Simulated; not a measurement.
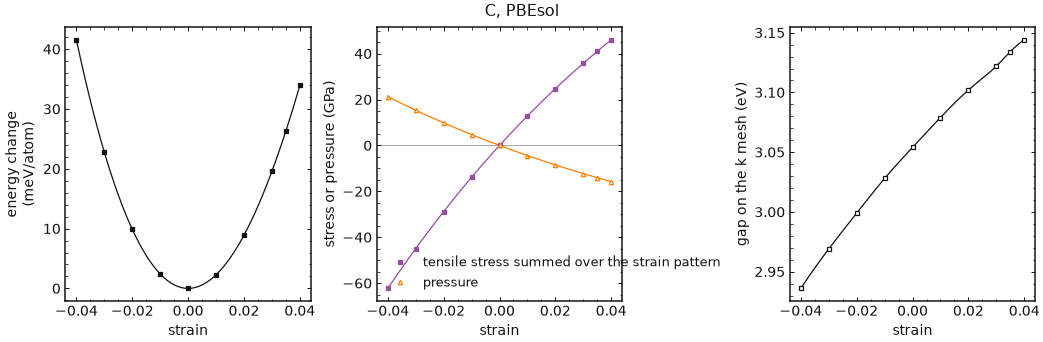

The picture above shows the energy change, tensile stress summed over the strain pattern, pressure and gap on the k mesh against strain for C, space group P6_3/mmc (No. 194).

Structure:
```xyz
4
Lattice="2.4988 0.0000 0.0000 -1.2494 2.1640 0.0000 0.0000 0.0000 4.1608" Properties=species:S:1:pos:R:3 pbc="T T T"
C     0.0000    1.4427    0.2613
C     1.2494    0.7213    2.3417
C     0.0000    1.4427    1.8191
C     1.2494    0.7213    3.8995
```

How it was computed, with an electronic-structure code: homogeneous strain of a crystal along one Voigt pattern with engineering shear, fractional coordinates fixed, by plane-wave density functional theory with PAW datasets, free energies less that of the undisturbed cell, pressure positive in compression; scalar-relativistic. Level: PBEsol, no spin polarisation.

wave cutoff 420 eV; k mesh 12×12×6; occupations Gaussian; smearing width 0.05 eV; k shift (0, 0, 0) (mesh steps); start relaxed; strain pattern (0, 0, 1, 0, 0, 0) (xx yy zz yz xz xy with engineering shear).

Q: Is the starting structure at a minimum along this coordinate?

A: Yes: the energy rises on both sides of the starting structure, which is therefore a minimum along this path.

Q: What does the tensile stress summed over the strain pattern do across the range?

A: It rises from −62 GPa at strain −0.040 to 46 GPa at 0.040, and changes sign near 0.000.

Time and hardware: 10 of the runs behind this (PBEsol single point; inputs of 4 atoms) needed 1.2 to 12 s of wall time each (median 1.2 s), on one thread of Intel Xeon Platinum 8259CL (Skylake/Cascade Lake). Launch command: `dft run input.yaml --threads 1 --pin off --max-ram 2560MiB --backend cpu --events-out ev --progress --plain --runs-dir out`. The hosts were shared, so the times are rough. The program was a development build.
